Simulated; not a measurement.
System: SnO₂, space group P4_2/mnm (No. 136).

Starting cell:
```xyz
6
Lattice="4.8274 0.0000 0.0000 0.0000 4.8274 0.0000 0.0000 0.0000 3.2381" Properties=species:S:1:pos:R:3 pbc="T T T"
Sn    0.0000    0.0000    0.0000
Sn    2.4137    2.4137    1.6190
O     1.4798    1.4798    0.0000
O     0.9339    3.8935    1.6190
O     3.3476    3.3476    0.0000
O     3.8935    0.9339    1.6190
```

How it was computed, with an electronic-structure code: third-order Birch-Murnaghan fit to density functional energies at scaled volumes of the given relaxed cell, shape and atoms relaxed at each volume (as far as symmetry leaves them free); energies count from the fitted minimum; plane waves with PAW datasets, Γ-centred k mesh. Level: PBE, no spin polarisation.

wave cutoff 420 eV; k mesh 6×6×8; occupations Gaussian; smearing width 0.02 eV.

Predict the energy above the minimum against volume. The volume takes the values 11.822, 12.199, 12.577, 12.954, 13.331 Å³/atom.

A third-order Birch–Murnaghan fit gives V0 = 12.58 Å³/atom, B0 = 167 GPa and B′ = 5.7. The energy above the minimum is 27.1 meV/atom at volume 11.822 Å³/atom and 20.6 meV/atom at 13.331 Å³/atom; the lowest computed point is at volume 12.577 Å³/atom (0.0 meV/atom).

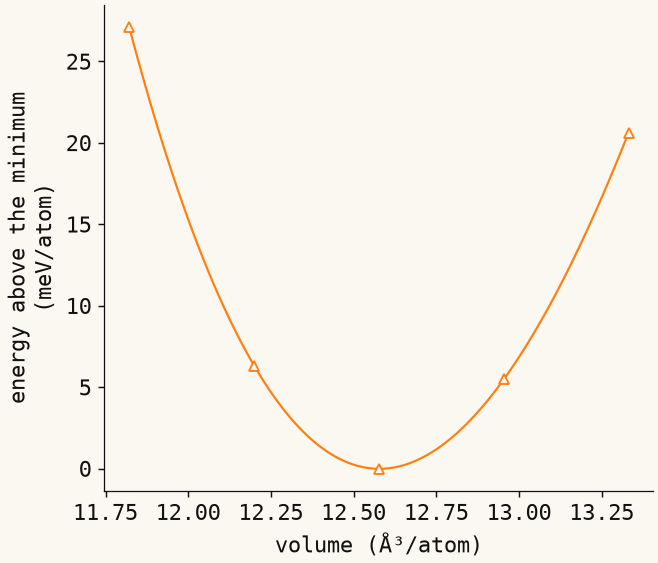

Caveats: a crossing between the sampled k points may be missed.

Wall time of the runs with 6 atoms in the input, where recorded: PBE cell relaxation, 6.5 s on 4 threads; PBE fixed-volume relaxation (4 runs), 16 to 19 s each on 2 threads. They ran on Arm Neoverse V1. The times give a sense of scale, and aren't a controlled comparison. The hosts were shared with other jobs. The program was a development build.
